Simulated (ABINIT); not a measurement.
## SnS: dielectric calculation (part 2 of 2)

The same run, continued: SnS (Fm-3m, 2 atoms in the cell); Kohn-Sham DFT of a periodic cell, PBE, PseudoDojo NC SR PBE v0.4.1 standard, no spin polarisation (ABINIT 10.8.3); cutoff 952.4 eV, 4×4×4 k-mesh, fixed occupations. The structure derives from an entry of the Crystallography Open Database. The settings are looser than a standard set-up, so the numbers are not reference values.

Geometry of the input (Å; fractional positions):
```
0.0000  2.9000  2.9000
2.9000  0.0000  2.9000
2.9000  2.9000  0.0000
Sn 0.5000  0.5000  0.5000
S  0.0000  0.0000  0.0000
```

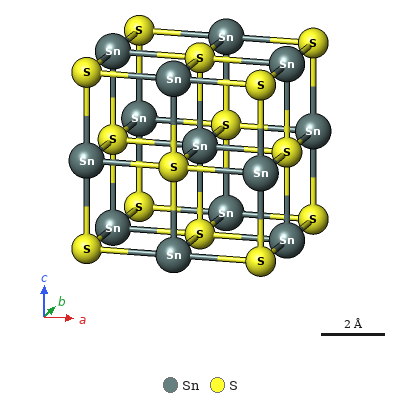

*The input geometry (ball-and-stick view of the cell 4 times as large as that of the calculation, set on its symmetry axes, seen slightly off an axis).*

### Output, continued
```
 Real(R)+Recip(G) space primitive vectors, cartesian coordinates (Bohr,Bohr^-1):
 R(1)=  0.0000000  5.4802058  5.4802058  G(1)= -0.0912374  0.0912375  0.0912375
 R(2)=  5.4802058  0.0000000  5.4802058  G(2)=  0.0912375 -0.0912374  0.0912375
 R(3)=  5.4802058  5.4802058  0.0000000  G(3)=  0.0912375  0.0912375 -0.0912374
 Unit cell volume ucvol=  3.2917026E+02 bohr^3
 Angles (23,13,12)=  6.00000000E+01  6.00000000E+01  6.00000000E+01 degrees
 setup1 : take into account q-point for computing boxcut.

 getcut: wavevector=  0.0000  0.0000  0.0000  ngfft=  45  45  45
         ecut(hartree)=     35.000   => boxcut(ratio)=   2.13178
--------------------------------------------------------------------------------

 ==>  initialize data related to q vector <==

 The list of irreducible perturbations for this q vector is:
    1)    idir= 1    ipert=   3
    2)    idir= 2    ipert=   3
    3)    idir= 3    ipert=   3

================================================================================

--------------------------------------------------------------------------------
 Perturbation wavevector (in red.coord.)   0.000000  0.000000  0.000000
 Perturbation : derivative vs k along direction   1
 The set of symmetries contains only one element for this perturbation.
 symkpt : not enough symmetry to change the number of k points.

--------------------------------------------------------------------------------

--------------------------------------------------------------------------------

 Initialisation of the first-order wave-functions :
  ireadwf=   0

--- !BeginCycle
iteration_state: {dtset: 2, }
solver: {iscf: -3, nstep: 80, nline: 4, wfoptalg: 0, }
tolerances: {tolwfr: 1.00E-18, }
...

     iter   2DEtotal(Ha)        deltaE(Ha) residm    vres2
-ETOT  1  -37.099298406225     -3.710E+01 4.182E-01 0.000E+00
 ETOT  2  -37.200490804618     -1.012E-01 3.853E-02 0.000E+00
 ETOT  3  -37.203587846443     -3.097E-03 1.873E-03 0.000E+00
 ETOT  4  -37.203795572769     -2.077E-04 3.133E-04 0.000E+00
 ETOT  5  -37.203813681146     -1.811E-05 1.958E-05 0.000E+00
 ETOT  6  -37.203815437413     -1.756E-06 3.245E-06 0.000E+00
 ETOT  7  -37.203815617996     -1.806E-07 2.243E-07 0.000E+00
 ETOT  8  -37.203815637190     -1.919E-08 3.749E-08 0.000E+00
 ETOT  9  -37.203815639277     -2.087E-09 2.739E-09 0.000E+00
 ETOT 10  -37.203815639507     -2.302E-10 4.605E-10 0.000E+00
 ETOT 11  -37.203815639532     -2.563E-11 3.482E-11 0.000E+00
 ETOT 12  -37.203815639535     -2.927E-12 5.808E-12 0.000E+00
 ETOT 13  -37.203815639536     -2.913E-13 4.521E-13 0.000E+00
 ETOT 14  -37.203815639536     -7.816E-14 7.384E-14 0.000E+00
 ETOT 15  -37.203815639536      7.105E-15 5.919E-15 0.000E+00
 ETOT 16  -37.203815639536      7.105E-15 9.394E-16 0.000E+00
 ETOT 17  -37.203815639536      0.000E+00 7.767E-17 0.000E+00
 ETOT 18  -37.203815639536      2.132E-14 1.193E-17 0.000E+00
 ETOT 19  -37.203815639536     -1.421E-14 9.983E-19 0.000E+00

 At SCF step   19   max residual=  9.98E-19 < tolwfr=  1.00E-18 =>converged.
================================================================================

 ----iterations are completed or convergence reached----

 Mean square residual over all n,k,spin=   55.356E-20; max=  99.830E-20
 dfpt_looppert : ek2=    3.9435491772E+01
          f-sum rule ratio=    9.6446989269E-01
 Expectation of eigenvalue derivatives (hartree) for nkpt= 128  k points:
  (in case of degenerate eigenvalues, averaged derivative)
 kpt#   1, nband= 10, wtk=  0.00781, kpt= -0.1250 -0.2500  0.0000 (reduced coord)
   0.00123    0.00109   -0.00194   -0.00001   -0.00038   -0.02443   -0.06845    0.13189
   0.18828    0.05756
 prteigrs : prtvol=0 or 1, do not print more k-points.

 2DEtotal=   -0.3720381564E+02 Ha. Also 2DEtotal=   -0.101236739719E+04 eV
    (  non-var. 2DEtotal :   -3.7203815638E+01 Ha)

--------------------------------------------------------------------------------
 Perturbation wavevector (in red.coord.)   0.000000  0.000000  0.000000
 Perturbation : derivative vs k along direction   2
 The set of symmetries contains only one element for this perturbation.
 symkpt : not enough symmetry to change the number of k points.

--------------------------------------------------------------------------------

--------------------------------------------------------------------------------

 Initialisation of the first-order wave-functions :
  ireadwf=   0

--- !BeginCycle
iteration_state: {dtset: 2, }
solver: {iscf: -3, nstep: 80, nline: 4, wfoptalg: 0, }
tolerances: {tolwfr: 1.00E-18, }
...

     iter   2DEtotal(Ha)        deltaE(Ha) residm    vres2
-ETOT  1  -37.099298406033     -3.710E+01 4.182E-01 0.000E+00
 ETOT  2  -37.200490804426     -1.012E-01 3.853E-02 0.000E+00
 ETOT  3  -37.203587846251     -3.097E-03 1.873E-03 0.000E+00
 ETOT  4  -37.203795572577     -2.077E-04 3.133E-04 0.000E+00
 ETOT  5  -37.203813680954     -1.811E-05 1.958E-05 0.000E+00
 ETOT  6  -37.203815437221     -1.756E-06 3.245E-06 0.000E+00
 ETOT  7  -37.203815617804     -1.806E-07 2.243E-07 0.000E+00
 ETOT  8  -37.203815636998     -1.919E-08 3.749E-08 0.000E+00
 ETOT  9  -37.203815639084     -2.087E-09 2.739E-09 0.000E+00
 ETOT 10  -37.203815639314     -2.301E-10 4.605E-10 0.000E+00
 ETOT 11  -37.203815639340     -2.576E-11 3.482E-11 0.000E+00
 ETOT 12  -37.203815639343     -2.814E-12 5.808E-12 0.000E+00
 ETOT 13  -37.203815639343     -4.050E-13 4.521E-13 0.000E+00
 ETOT 14  -37.203815639343     -7.105E-15 7.384E-14 0.000E+00
 ETOT 15  -37.203815639343     -6.395E-14 5.919E-15 0.000E+00
 ETOT 16  -37.203815639343      4.263E-14 9.394E-16 0.000E+00
 ETOT 17  -37.203815639343     -2.842E-14 7.767E-17 0.000E+00
 ETOT 18  -37.203815639343      1.421E-14 1.193E-17 0.000E+00
 ETOT 19  -37.203815639343      0.000E+00 9.983E-19 0.000E+00

 At SCF step   19   max residual=  9.98E-19 < tolwfr=  1.00E-18 =>converged.
================================================================================

 ----iterations are completed or convergence reached----

 Mean square residual over all n,k,spin=   55.459E-20; max=  99.830E-20
 dfpt_looppert : ek2=    3.9435491772E+01
          f-sum rule ratio=    9.6446989267E-01
 Expectation of eigenvalue derivatives (hartree) for nkpt= 128  k points:
  (in case of degenerate eigenvalues, averaged derivative)
 kpt#   1, nband= 10, wtk=  0.00781, kpt= -0.1250 -0.2500  0.0000 (reduced coord)
  -0.00013    0.00108    0.00012   -0.00155   -0.00146   -0.10706    0.29945    0.01888
  -0.00989   -0.07645
 prteigrs : prtvol=0 or 1, do not print more k-points.

 2DEtotal=   -0.3720381564E+02 Ha. Also 2DEtotal=   -0.101236739719E+04 eV
    (  non-var. 2DEtotal :   -3.7203815638E+01 Ha)

--------------------------------------------------------------------------------
 Perturbation wavevector (in red.coord.)   0.000000  0.000000  0.000000
 Perturbation : derivative vs k along direction   3
 The set of symmetries contains only one element for this perturbation.
 symkpt : not enough symmetry to change the number of k points.

--------------------------------------------------------------------------------

--------------------------------------------------------------------------------

 Initialisation of the first-order wave-functions :
  ireadwf=   0

--- !BeginCycle
iteration_state: {dtset: 2, }
solver: {iscf: -3, nstep: 80, nline: 4, wfoptalg: 0, }
tolerances: {tolwfr: 1.00E-18, }
...

     iter   2DEtotal(Ha)        deltaE(Ha) residm    vres2
-ETOT  1  -37.099298405842     -3.710E+01 4.182E-01 0.000E+00
 ETOT  2  -37.200490804233     -1.012E-01 3.853E-02 0.000E+00
 ETOT  3  -37.203587846059     -3.097E-03 1.873E-03 0.000E+00
 ETOT  4  -37.203795572385     -2.077E-04 3.133E-04 0.000E+00
 ETOT  5  -37.203813680762     -1.811E-05 1.958E-05 0.000E+00
 ETOT  6  -37.203815437029     -1.756E-06 3.245E-06 0.000E+00
 ETOT  7  -37.203815617611     -1.806E-07 2.243E-07 0.000E+00
 ETOT  8  -37.203815636805     -1.919E-08 3.749E-08 0.000E+00
 ETOT  9  -37.203815638892     -2.087E-09 2.739E-09 0.000E+00
 ETOT 10  -37.203815639122     -2.302E-10 4.605E-10 0.000E+00
 ETOT 11  -37.203815639148     -2.567E-11 3.482E-11 0.000E+00
 ETOT 12  -37.203815639151     -2.935E-12 5.808E-12 0.000E+00
 ETOT 13  -37.203815639151     -3.553E-13 4.521E-13 0.000E+00
 ETOT 14  -37.203815639151     -4.263E-14 7.384E-14 0.000E+00
 ETOT 15  -37.203815639151      2.842E-14 5.919E-15 0.000E+00
 ETOT 16  -37.203815639151      2.132E-14 9.394E-16 0.000E+00
 ETOT 17  -37.203815639151     -7.105E-15 7.767E-17 0.000E+00
 ETOT 18  -37.203815639151      2.132E-14 1.193E-17 0.000E+00
 ETOT 19  -37.203815639151     -4.974E-14 9.983E-19 0.000E+00

 At SCF step   19   max residual=  9.98E-19 < tolwfr=  1.00E-18 =>converged.
================================================================================

 ----iterations are completed or convergence reached----

 Mean square residual over all n,k,spin=   55.386E-20; max=  99.830E-20
 dfpt_looppert : ek2=    3.9435491772E+01
          f-sum rule ratio=    9.6446989265E-01
 Expectation of eigenvalue derivatives (hartree) for nkpt= 128  k points:
  (in case of degenerate eigenvalues, averaged derivative)
 kpt#   1, nband= 10, wtk=  0.00781, kpt= -0.1250 -0.2500  0.0000 (reduced coord)
  -0.00055   -0.00109    0.00091    0.00078    0.00092    0.06575   -0.11550   -0.07539
  -0.08920    0.00944
 prteigrs : prtvol=0 or 1, do not print more k-points.

 2DEtotal=   -0.3720381564E+02 Ha. Also 2DEtotal=   -0.101236739718E+04 eV
    (  non-var. 2DEtotal :   -3.7203815637E+01 Ha)
================================================================================

 ---- first-order wavefunction calculations are completed ----

 Total localisation tensor (bohr^2) in cartesian coordinates
  WARNING : still subject to testing - especially symmetries.
      direction              matrix element
   alpha     beta       real part   imaginary part
     1        1       2.2764052826   -0.0000000000
     1        2       1.1382026413   -0.0000000000
     1        3       1.1382026413    0.0000000000
     2        1       1.1382026413   -0.0000000000
     2        2       2.2764052826   -0.0000000000
     2        3       1.1382026413   -0.0000000000
     3        1       1.1382026413    0.0000000000
     3        2       1.1382026413   -0.0000000000
     3        3       2.2764052826   -0.0000000000

 respfn : d/dk was computed, but no 2DTE, so no DDB output.

================================================================================
== DATASET  3 ==================================================================

--- !DatasetInfo
iteration_state: {dtset: 3, }
dimensions: {natom: 2, nkpt: 128, mband: 10, nsppol: 1, nspinor: 1, nspden: 1, mpw: 3266, }
cutoff_energies: {ecut:  35.0, pawecutdg:  -1.0, }
electrons: {nelect:   2.00000000E+01, charge:   0.00000000E+00, occopt:   1.00000000E+00, tsmear:   1.00000000E-02, }
meta: {optdriver: 1, rfelfd: 3, }
...

 mkfilename : getwfk/=0, take file _WFK from output of DATASET   1.

 mkfilename : getddk/=0, take file _1WF from output of DATASET   2.

 Exchange-correlation functional for the present dataset will be:
  GGA: Perdew-Burke-Ernzerhof functional - ixc=11
  J.P.Perdew, K.Burke, M.Ernzerhof, PRL 77, 3865 (1996)

 Real(R)+Recip(G) space primitive vectors, cartesian coordinates (Bohr,Bohr^-1):
 R(1)=  0.0000000  5.4802058  5.4802058  G(1)= -0.0912374  0.0912375  0.0912375
 R(2)=  5.4802058  0.0000000  5.4802058  G(2)=  0.0912375 -0.0912374  0.0912375
 R(3)=  5.4802058  5.4802058  0.0000000  G(3)=  0.0912375  0.0912375 -0.0912374
 Unit cell volume ucvol=  3.2917026E+02 bohr^3
 Angles (23,13,12)=  6.00000000E+01  6.00000000E+01  6.00000000E+01 degrees
 setup1 : take into account q-point for computing boxcut.

 getcut: wavevector=  0.0000  0.0000  0.0000  ngfft=  45  45  45
         ecut(hartree)=     35.000   => boxcut(ratio)=   2.13178
--------------------------------------------------------------------------------

 ==>  initialize data related to q vector <==

 The list of irreducible perturbations for this q vector is:
    1)    idir= 1    ipert=   4

================================================================================

 The perturbation idir=   2  ipert=   4 is
 symmetric of a previously calculated perturbation.
 So, its SCF calculation is not needed.

 The perturbation idir=   3  ipert=   4 is
 symmetric of a previously calculated perturbation.
 So, its SCF calculation is not needed.

--------------------------------------------------------------------------------
 Perturbation wavevector (in red.coord.)   0.000000  0.000000  0.000000
 Perturbation : homogeneous electric field along direction   1
 The set of symmetries contains only one element for this perturbation.
 symkpt : not enough symmetry to change the number of k points.

--------------------------------------------------------------------------------

--------------------------------------------------------------------------------

 Initialisation of the first-order wave-functions :
  ireadwf=   0

--- !BeginCycle
iteration_state: {dtset: 3, }
solver: {iscf: 7, nstep: 80, nline: 4, wfoptalg: 0, }
tolerances: {tolvrs: 1.00E-08, }
...

     iter   2DEtotal(Ha)        deltaE(Ha) residm    vres2
-ETOT  1  -369.77136905275     -3.698E+02 3.926E+01 8.709E+04
 ETOT  2  -391.64397961887     -2.187E+01 2.069E+00 2.518E+04
 ETOT  3  -401.54717531457     -9.903E+00 1.725E-01 1.009E+03
 ETOT  4  -401.85660893784     -3.094E-01 1.070E-02 1.450E+01
 ETOT  5  -401.86210797548     -5.499E-03 1.045E-03 1.736E-01
 ETOT  6  -401.86232740490     -2.194E-04 1.789E-04 2.149E-03
 ETOT  7  -401.86235038084     -2.298E-05 1.936E-05 6.510E-04
 ETOT  8  -401.86235337888     -2.998E-06 3.319E-06 2.414E-05
 ETOT  9  -401.86235375401     -3.751E-07 3.680E-07 2.320E-06
 ETOT 10  -401.86235380308     -4.907E-08 6.352E-08 5.610E-08
 ETOT 11  -401.86235380954     -6.456E-09 7.080E-09 4.267E-09

 At SCF step   11       vres2   =  4.27E-09 < tolvrs=  1.00E-08 =>converged.
-open ddk wf file :runo_DS2_1WF7
-open ddk wf file :runo_DS2_1WF8
-open ddk wf file :runo_DS2_1WF9
================================================================================

 ----iterations are completed or convergence reached----

 Mean square residual over all n,k,spin=   34.905E-12; max=  70.799E-10

 2DEtotal=   -0.4018623538E+03 Ha. Also 2DEtotal=   -0.109352317272E+05 eV
    (  non-var. 2DEtotal :   -4.0186229222E+02 Ha)
================================================================================

 ---- first-order wavefunction calculations are completed ----

 ==> Compute Derivative Database <==
 The violation of the charge neutrality conditions
 by the effective charges is as follows :
    atom        electric field
 displacement     direction
       1               1        0.710597        0.000000
       1               2       -0.000000        0.000000
       1               3       -0.000000        0.000000
       2               1       -0.000000        0.000000
       2               2        0.710597        0.000000
       2               3        0.000000        0.000000
       3               1        0.000000        0.000000
       3               2        0.000000        0.000000
       3               3        0.710597        0.000000

 Effective charge tensors after
 imposition of the charge neutrality (if requested by user),
 and eventual restriction to some part :
   atom    displacement
         1         1    4.902761E+00    1.661448E-15    5.198687E-17
         1         2    1.661448E-15    4.902761E+00   -2.950416E-17
         1         3   -1.661448E-15   -1.661448E-15    4.902761E+00
         2         1   -4.902761E+00   -1.661448E-15   -5.198687E-17
         2         2   -1.661448E-15   -4.902761E+00    2.950416E-17
         2         3    1.661448E-15    1.661448E-15   -4.902761E+00
 Now, the imaginary part of the dynamical matrix is zeroed

  Dielectric tensor, in cartesian coordinates,
     j1       j2             matrix element
  dir pert dir pert     real part    imaginary part

   1    4   1    4        16.5610629697        -0.0000000000

   2    4   2    4        16.5610629697        -0.0000000000

   3    4   3    4        16.5610629697        -0.0000000000

  Effective charges, in cartesian coordinates,
  (from electric field response)
   if specified in the inputs, charge neutrality has been imposed
     j1       j2             matrix element
  dir pert dir pert     real part    imaginary part

   1    1   1    4         4.9027608718         0.0000000000
   1    2   1    4        -4.9027608718         0.0000000000

   2    1   2    4         4.9027608718         0.0000000000
   2    2   2    4        -4.9027608718         0.0000000000

   3    1   3    4         4.9027608718         0.0000000000
   3    2   3    4        -4.9027608718         0.0000000000

== END DATASET(S) ==============================================================
================================================================================

 -outvars: echo values of variables after computation  --------
            acell      1.8897261259E+00  1.8897261259E+00  1.8897261259E+00 Bohr
           etotal1    -8.9875270520E+01
           etotal2    -3.7203815639E+01
           etotal3    -4.0186235381E+02
            fcart1    -0.0000000000E+00 -0.0000000000E+00 -0.0000000000E+00
                      -0.0000000000E+00 -0.0000000000E+00 -0.0000000000E+00
            fcart3     0.0000000000E+00  0.0000000000E+00  0.0000000000E+00
                       0.0000000000E+00  0.0000000000E+00  0.0000000000E+00
            rprim      0.0000000000E+00  2.9000000000E+00  2.9000000000E+00
                       2.9000000000E+00  0.0000000000E+00  2.9000000000E+00
                       2.9000000000E+00  2.9000000000E+00  0.0000000000E+00
           strten1    -4.5677704226E-05 -4.5677704226E-05 -4.5677704226E-05
                       0.0000000000E+00  0.0000000000E+00  0.0000000000E+00
           strten3     0.0000000000E+00  0.0000000000E+00  0.0000000000E+00
                       0.0000000000E+00  0.0000000000E+00  0.0000000000E+00
           xangst      2.9000000000E+00  2.9000000000E+00  2.9000000000E+00
                       0.0000000000E+00  0.0000000000E+00  0.0000000000E+00
             xred      5.0000000000E-01  5.0000000000E-01  5.0000000000E-01
                       0.0000000000E+00  0.0000000000E+00  0.0000000000E+00
 Calculation completed.
```

### File anaddb.abo
```
.Version 10.8.3 of ANADDB
================================================================================

 -outvars_anaddb: echo values of input variables ----------------------

 Flags :
     dieflag         2
 Miscellaneous information :
         asr         2

================================================================================

 read the DDB information and perform some checks

  ==== Info on the Cryst% object ====
 Real(R)+Recip(G) space primitive vectors, cartesian coordinates (Bohr,Bohr^-1):
 R(1)=  0.0000000  5.4802058  5.4802058  G(1)= -0.0912374  0.0912375  0.0912375
 R(2)=  5.4802058  0.0000000  5.4802058  G(2)=  0.0912375 -0.0912374  0.0912375
 R(3)=  5.4802058  5.4802058  0.0000000  G(3)=  0.0912375  0.0912375 -0.0912374
 Unit cell volume ucvol=  3.2917026E+02 bohr^3
 Angles (23,13,12)=  6.00000000E+01  6.00000000E+01  6.00000000E+01 degrees
 Time-reversal symmetry is present
 Reduced atomic positions [iatom, xred, symbol]:
    1)    0.5000000  0.5000000  0.5000000  Sn
    2)    0.0000000  0.0000000  0.0000000   S

 DDB file with 3 blocks has been read.

================================================================================

 Dielectric Tensor and Effective Charges

 anaddb : Zero the imaginary part of the Dynamical Matrix at Gamma,
   and impose the ASR on the effective charges

 The violation of the charge neutrality conditions
 by the effective charges is as follows :
    atom        electric field
 displacement     direction
       1               1        0.710597        0.000000
       1               2        0.000000        0.000000
       1               3        0.000000        0.000000
       2               1        0.000000        0.000000
       2               2        0.710597        0.000000
       2               3       -0.000000        0.000000
       3               1       -0.000000        0.000000
       3               2       -0.000000        0.000000
       3               3        0.710597        0.000000

 Effective charge tensors after
 imposition of the charge neutrality (if requested by user),
 and eventual restriction to some part :
   atom    displacement
         1         1    4.902761E+00   -3.420126E-16   -3.415935E-16
         1         2   -3.420126E-16    4.902761E+00    3.424318E-16
         1         3    3.420126E-16    3.420126E-16    4.902761E+00
         2         1   -4.902761E+00    3.420126E-16    3.415935E-16
         2         2    3.420126E-16   -4.902761E+00   -3.424318E-16
         2         3   -3.420126E-16   -3.420126E-16   -4.902761E+00
 Now, the imaginary part of the dynamical matrix is zeroed

================================================================================

 anaddb : the run completed successfully.
```
